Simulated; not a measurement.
## GaN: single-point calculation

GaN (4 atoms in the cell), computed with DFT r2SCAN, scalar-relativistic, plane waves, PAW, no spin polarisation.

The structure derives from an entry of the Crystallography Open Database. It belongs to a series of runs on one base structure; here: atom 3 (N) moved by (+0.100, -0.200) A along y and z. Figures and captions count atoms from 1; the log counts them from 0 in places.

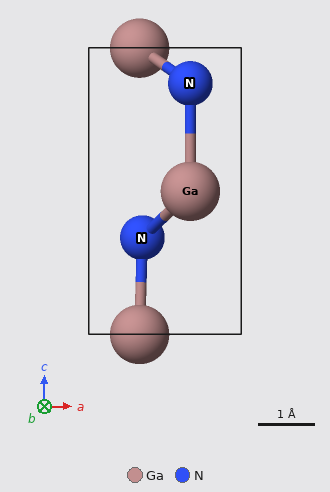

Fig. 1: The structure (ball-and-stick view of the cell of the calculation, along the b axis). An atom can appear more than once, as a periodic image. Near neighbours in the periodic cell (some may lie outside the picture): Ga has 4 N at 1.76 to 2.07 Å; N has 4 Ga at 1.76 to 2.07 Å.

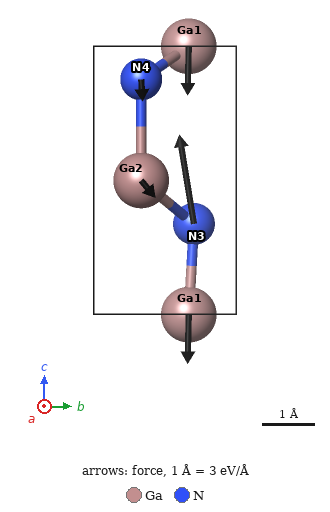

Fig. 2: Forces on the atoms as black arrows (ball-and-stick view of the cell of the calculation, along the a axis; atoms are numbered from 1 in the order of the input). The largest act on N3 (5.25 eV/Å); Ga1 (2.87 eV/Å). The geometry is not a stationary point of this energy.

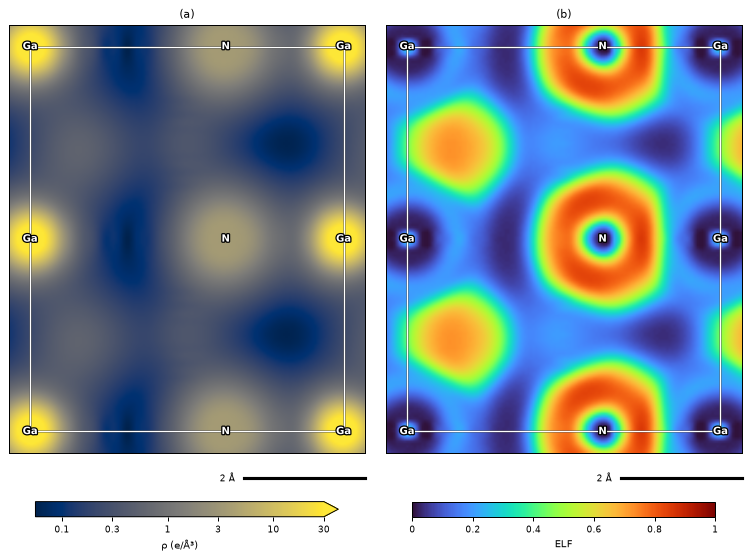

Fig. 3: (a) valence charge density (pseudo); (b) ELF on the (11̄0) plane of the conventional cell. Ga–N (1.95 Å): the density is about 0.77 e/Å³ at the midpoint; the ELF is about 0.50 at the midpoint. Away from the nuclei the density in this plane falls to 0.06 e/Å³ at its lowest. The fields are those of the smooth PAW valence density.

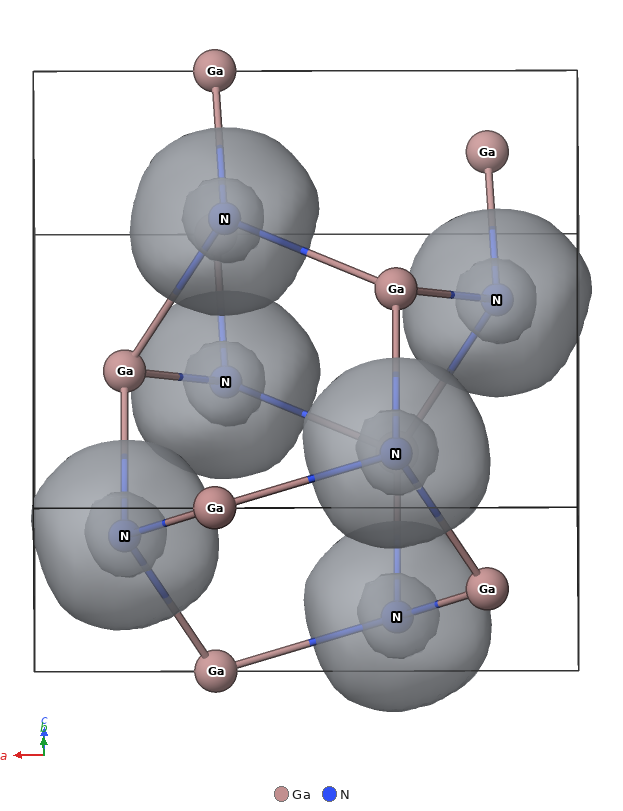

Fig. 4: Isosurface of the ELF at 0.65 (grey), seen at an oblique angle. Only the valence region is drawn (cores and ρ < 0.01 e/Å³ removed). Sticks mark near contacts. The outline is the cell set on symmetry axes. Values along some short contacts: Ga–N (1.76 Å): the ELF is about 0.55 at the midpoint. Ga–N (1.93 Å): the ELF is about 0.50 at the midpoint.

The input that produced these results follows, with the program's output.

**The input**
```yaml
crystal:
  lattice:
    - [3.1830984299, 0.0, 0.0]
    - [-1.591549215, 2.756644103, 0.0]
    - [0.0, 0.0, 5.1835962425]
  atoms:
    - { symbol: Ga, position: [0.3333333333, 0.6666666667, 0.9991101046] }
    - { symbol: Ga, position: [0.6666666667, 0.3333333333, 0.4991101046] }
    - { symbol: "N", position: [0.3514713294, 0.7029426589, 0.3373066434] }
    - { symbol: "N", position: [0.6666666667, 0.3333333333, 0.8758898954] }
basis:
  ecutwfc: 500
kpoints:
  mp_grid: { grid: [12, 12, 6] }
hamiltonian:
  xc: r2scan
scf:
  occupations: { method: gaussian, width: 0.05 }
output:
  forces: true
  stress: true
  eigenvalues: true
  write_density: true
  write_potential: true
  elf: true
  volumetric_format: npy
```

Launched with:
```bash
dft run input.yaml --threads 2 --pin off --max-ram 5120MiB --backend cpu --events-out ev --progress --plain --runs-dir out
```

**Output**
```
Engine: dft, x86_64-unknown-linux-gnu
Pseudopotentials: kind: paw
Pseudopotential: Ga, paw, valence charge 13, recommended cutoff 500 eV (meta_gga), Ga.paw
Pseudopotential: N, paw, valence charge 5, recommended cutoff 500 eV (meta_gga), N.paw
Functional definition: r2SCAN
  parameter k0 = 0.174
  parameter k1 = 0.065
  parameter a1 = 4.9479
  exchange = r2scan_x(k0 = k0, k1 = k1, a1 = a1)
  correlation = r2scan_c
Crystal: 4 atoms, lattice volume = 45.484 Å³
Basis set: ecut = 500 eV, 1129 PW (Γ), exchange–correlation on 96×96×160 points (64 copies of the dense FFT grid, shifted against one another)
Bands: 22, of which v1, the nominal top of the filled ones, is band 18 counted from 1 (17 counted from 0)
Symmetry: 2 space group operations
Space group: Cm (ITA 8), of the structure as read, at distance tolerance 3.6e-5 Å
k-points: 242 of 864 (time reversal used)
Non-local potential: Ga, projectors of the file, l = 0: 2, l = 1: 2, l = 2: 3, l = 3: 1
Non-local potential: N, projectors of the file, l = 0: 2, l = 1: 2, l = 2: 1
PAW form: soft (Blöchl's): semilocal exchange-correlation on the pseudo side does not see the compensation charge
PAW frozen core: Ga, regenerated for the run's functional (the file was generated under x = pbe(κ = 0.804, μ = 0.2195149727645171), c = pbe(β = 0.06672455060314922))
PAW frozen core: N, regenerated for the run's functional (the file was generated under x = pbe(κ = 0.804, μ = 0.2195149727645171), c = pbe(β = 0.06672455060314922))
PAW one-centre angular grid: Ga, 590 points (default); XC on 160 Gauss nodes
PAW one-centre angular grid: N, 302 points (default); XC on 160 Gauss nodes
Initial density: superposition of atomic densities (neutral atoms: chi_scale 0, normalization atom), corrected by the library's trained network
Initial wavefunctions: pseudopotential atomic-orbital guess
Functional: x = r2scan, c = r2scan; τ floored in thin density (d = 2e-4 eV/Å³)
SCF iter   1: F=—  HF=-8352.195069 eV  |F-HF|=—  |Δ(HF+E_count)|=         —  Δρ=1.24e-2  dr2=2.68e-2  dr2_τ=1.98e-1  ethr=1.77e-3  ⟨swp⟩=5.1  Hψ=21855  notcnv=0
preconditioner: auto → Resta (q_TF=auto, 2.624 Å⁻¹)  ε∞=4.5  [insulator: Δε(μ)=2.054 eV  Ē_g=17.540 eV  σ=0.050 eV  W_gap=1.00  n_scr=22 (ndim 8)  ℏωp=33.0 eV  f_vac=0.006  D(μ)=0.00/eV (n_scr^D=0)  ε∞_Penn≈4.5]
SCF iter   2: F=—  HF=-8352.259220 eV  |F-HF|=—  |Δ(HF+E_count)|=   6.42e-2  Δρ=5.82e-3  dr2=9.46e-3  dr2_τ=3.10e-4  ethr=7.45e-5  ⟨swp⟩=2.0  Hψ=12584  notcnv=0
SCF iter   3: F=—  HF=-8352.258665 eV  |F-HF|=—  |Δ(HF+E_count)|=   5.55e-4  Δρ=3.67e-3  dr2=2.63e-3  dr2_τ=8.94e-5  ethr=2.63e-5  ⟨swp⟩=2.2  Hψ=9304  notcnv=0
SCF iter   4: F=—  HF=-8352.258676 eV  |F-HF|=—  |Δ(HF+E_count)|=   1.08e-5  Δρ=3.04e-4  dr2=2.43e-5  dr2_τ=9.08e-6  ethr=7.31e-6  ⟨swp⟩=2.0  Hψ=9633  notcnv=0
SCF iter   5: F=—  HF=-8352.258698 eV  |F-HF|=—  |Δ(HF+E_count)|=   2.26e-5  Δρ=1.38e-4  dr2=4.71e-6  dr2_τ=4.88e-7  ethr=6.74e-8  ⟨swp⟩=2.1  Hψ=9454  notcnv=0
SCF iter   6: F=—  HF=-8352.258703 eV  |F-HF|=—  |Δ(HF+E_count)|=   4.79e-6  Δρ=4.29e-5  dr2=8.80e-7  dr2_τ=6.65e-8  ethr=1.31e-8  ⟨swp⟩=2.4  Hψ=9634  notcnv=0
SCF iter   7: F=-8352.258703 eV  HF=-8352.258703 eV  |F-HF|=2.01e-8  |Δ(HF+E_count)|=   1.55e-7  Δρ=1.05e-5  dr2=3.74e-8  dr2_τ=2.98e-9  ethr=2.78e-10  ⟨swp⟩=6.0  Hψ=37239  notcnv=0
SCF 1 converged in 7 iterations: F = -8352.258703 eV  dr2 = 3.74e-8
  greatest PAW one-centre occupation: 0.995 electrons in one spin orbital (limit 2), on the Ga atom at site 0 (counted from 0), in its partial waves of l = 2
SCF converged after 7 iterations
Free energy (F): -8352.258703 eV
Harris-Foulkes:  -8352.258703 eV  (|F-HF|=2.01e-8)
Internal energy: -8352.258703 eV  (E = F + TS)
E sigma→0 (E₀):  -8352.258703 eV
Fermi energy:    10.692505 eV
--- Per-component energies (eV) ---
  E_band       = -30.539812
  E_kinetic    = 495.001966
  E_local      = -3914.832544  (includes V_loc(G=0)·N_el)
  E_nonlocal   = 952.884453
  E_hartree    = 1806.031854
  E_xc         = -243.798349
  E_vxc        = -287.627391  (∫ρ·V_xc dr)
  E_paw        = -4274.160114  (= ΣΔE_a)
  E_vpaw       = -903.750231  (= ΣTr[D̂ρ^β])
  E_aug_tail   = -0.000041  (compensation charges beyond the density's cutoff)
  E_vtau       = 15.720452  (kinetic-family band-sum trace: ∫τ·v_τ [+ j·A + Jᵃ·Aᵃ] dr)
  E_ewald      = -3172.020659
  E_core_change = -1.365269  (= ΣΔE_core)
  E_smearing   = -0.000000  (= −TS)
  E_closure    = -0.000000  (closes the sum)
  Σ components = -8352.258703   (vs F -8352.258703, Δ=0.00e0)
--- Forces (eV/Å), atoms counted from 1 ---
  atom   1  Ga     0.00000000    -0.06935549    -2.86563508
  atom   2  Ga    -0.00000000     0.83503579    -1.01498283
  atom   3  N      0.00000000    -0.85096969     5.18211695
  atom   4  N     -0.00000000     0.08527938    -1.30146731
  max |Σ_I F_I| component: 3.17e-5 eV/Å
--- Stress (GPa, compression-positive) ---
       -4.013646      -0.000000      -0.000000
       -0.000000      -0.081022       2.588438
       -0.000000       2.588442      14.877181
  P = ⅓ Tr σ = 3.5942 GPa (35.942 kbar)
--- Band table (eV; the first three rows and the last of 242) ---
  k-point 0: bands = ["-7.4113", "-6.3708", "-4.5306", "-4.4902", "-4.4821", "-4.3093", "-4.3072", "-4.1971", "-4.1927", "-3.9427", "-3.9370", "-2.8119", "1.9639", "8.2708", "8.5049", "9.1757", "9.6044", "9.6439", "11.7411", "14.5601", "18.8939", "20.1185"]
  k-point 1: bands = ["-7.3304", "-6.4113", "-4.5264", "-4.4905", "-4.4689", "-4.3126", "-4.3116", "-4.1929", "-4.1877", "-3.9435", "-3.9382", "-3.0864", "2.4881", "8.3277", "8.4398", "8.5642", "9.4952", "9.5814", "12.3859", "14.5853", "18.6350", "20.1094"]
  k-point 2: bands = ["-7.1174", "-6.5413", "-4.5206", "-4.4909", "-4.4108", "-4.3205", "-4.3194", "-4.1842", "-4.1777", "-3.9452", "-3.9407", "-3.5904", "3.7404", "6.9543", "8.5586", "8.7129", "9.2560", "9.4258", "13.4320", "14.5712", "18.0562", "20.1421"]
  k-point 241: bands = ["-6.3734", "-6.1964", "-4.4424", "-4.4120", "-4.3429", "-4.2987", "-4.2472", "-4.1241", "-4.0151", "-3.9543", "-2.9037", "-2.6266", "3.3082", "3.8821", "5.8625", "6.2959", "7.4887", "7.8774", "15.0578", "16.0934", "17.6044", "18.7756"]
```

**Key numbers**

```json
{"quantity": "outcome", "value": "converged"}
{"quantity": "space group (tolerance 0.01 Å)", "value": "Cm (8)"}
{"quantity": "electrons treated", "value": "36"}
{"quantity": "free energy", "value": "−8352.2587 eV"}
{"quantity": "Fermi energy", "value": "10.693 eV"}
{"quantity": "gap on the k-point mesh", "value": "2.10 eV"}
{"quantity": "pressure", "value": "3.59 GPa"}
{"quantity": "largest force (length of the vector)", "value": "5.252 eV/Å"}
{"quantity": "hardware", "value": "2 threads of Oxide Virtual Turin-like (Zen 5), 32 GiB of memory available, shared host"}
{"quantity": "wall time", "value": "25 s (CPU time 48 s)"}
{"quantity": "peak memory", "value": "0.7 GiB"}
```
